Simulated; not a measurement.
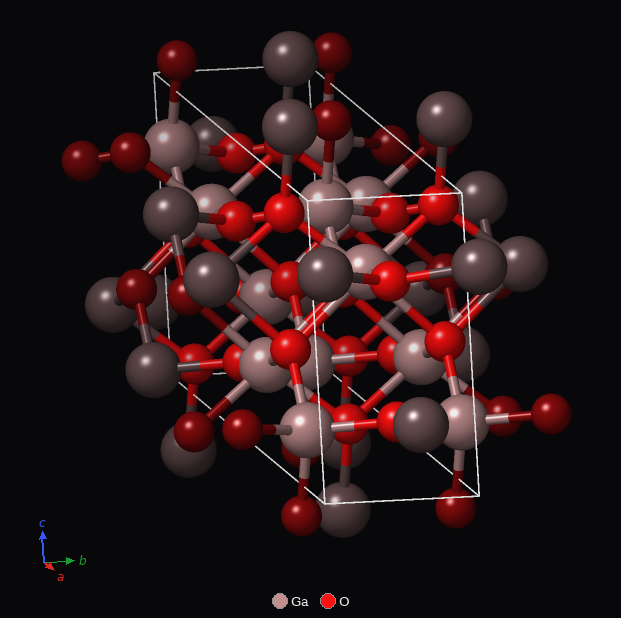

The image is a ball-and-stick drawing of a crystal, viewed slightly off an axis. The edges of the conventional unit cell are marked. Periodic images bonded to atoms of the box are shown as well, in fainter colours.

The composition is Ga2O3.

What kind of network do the bonds form?

The bonds build a three-dimensional framework.

How highly coordinated are the atoms?

Numbers of bonded neighbours, as drawn: Ga 4 to 6 (mean 5.0) and O 3 to 4 (mean 3.3).

The structure was taken from a measured structure from the Crystallography Open Database. The cell was then strained or its atoms displaced on purpose. An electronic-structure calculation with the program was run on it.

At this level of theory the run's own cell isn't at rest (force components up to 0.7 eV/Å), so its distances can differ from those at equilibrium, the more so the softer the solid.

Timing: the r2SCAN single point behind this (10 atoms in its input) took 21 s of wall time on 2 threads of Intel Xeon 6975P-C (Granite Rapids), with a peak memory of 0.81 GiB. The host was shared, and the program was a development build.
